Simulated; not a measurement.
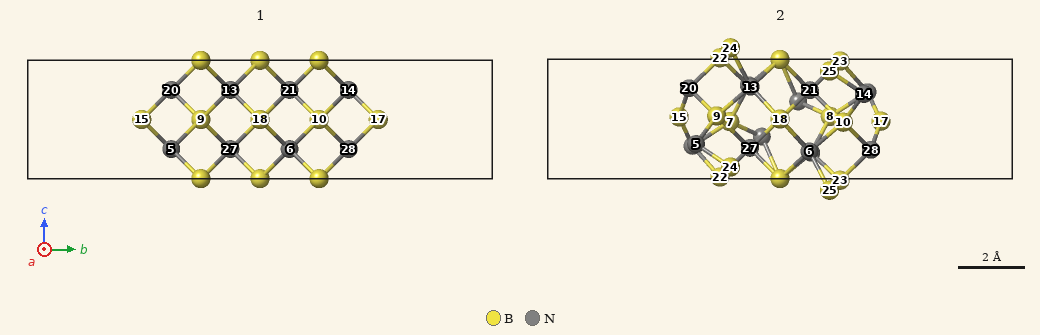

Two geometries of a wire of composition BN, drawn at one scale. One is the start of a relaxation, the other its converged end. The picture is a ball-and-stick view of the cell of the calculation, with the vacuum cut short (origin shifted), seen along the a axis.

Method: DFT PBE, scalar-relativistic, plane waves, PAW. (plane-wave cutoff 420 eV; k-point mesh 1 × 1 × 9; occupations gaussian; smearing width 0.05 eV; collinear spin; cell relaxed at fixed a, b, alpha, beta, gamma; force threshold 0.02 eV/Å; at most 45 steps)

Q: Which of the two is the end point?

A: Structure 2 is the relaxed one. Case: wire along [0 0 1], 28 atoms a period. The largest moves relative to the structure's centre, 0.54 Å, are those of B atoms. Largest moves by element: B 0.54 Å, N 0.52 Å. Along the periodic axis the drawn cell goes c 3.625 → 3.654 Å (+0.8 %). Near-neighbour distances that change, for instance: N–N 2.563 → 1.546 Å, B–B 2.563 → 2.119 Å, B–B 2.563 → 2.171 Å, B–B 2.563 → 2.204 Å. Bond angles that change, for instance: N–B–N 109.5° → 149.3°, N–B–N 109.5° → 130.3°, N–B–N 109.5° → 126.3°. Over 11 accepted moves (13 points after the start) the energy falls by 10.992 eV per cell of the calculation. The largest force component goes from 5.5 to 0.02 eV/Å. The line search rejected the trial step at point 5 of the run, counted from 0. The SCF was repeated once at an unchanged geometry on a basis and grid sized afresh for the cell, which shifted the energy by 8.8 meV per cell of the calculation at most. The program noted that the starting moments weren't kept.

Timing: the PBE cell relaxation behind this (28 atoms in its input) took 13 min of wall time on 4 threads of Arm Neoverse V2, with a peak memory of 2.3 GiB. Command: `dft run input.yaml --threads 4 --pin off --max-ram 11264MiB --backend cpu --events-out ev --progress --plain --runs-dir out`. The host was shared, and the program was a development build.
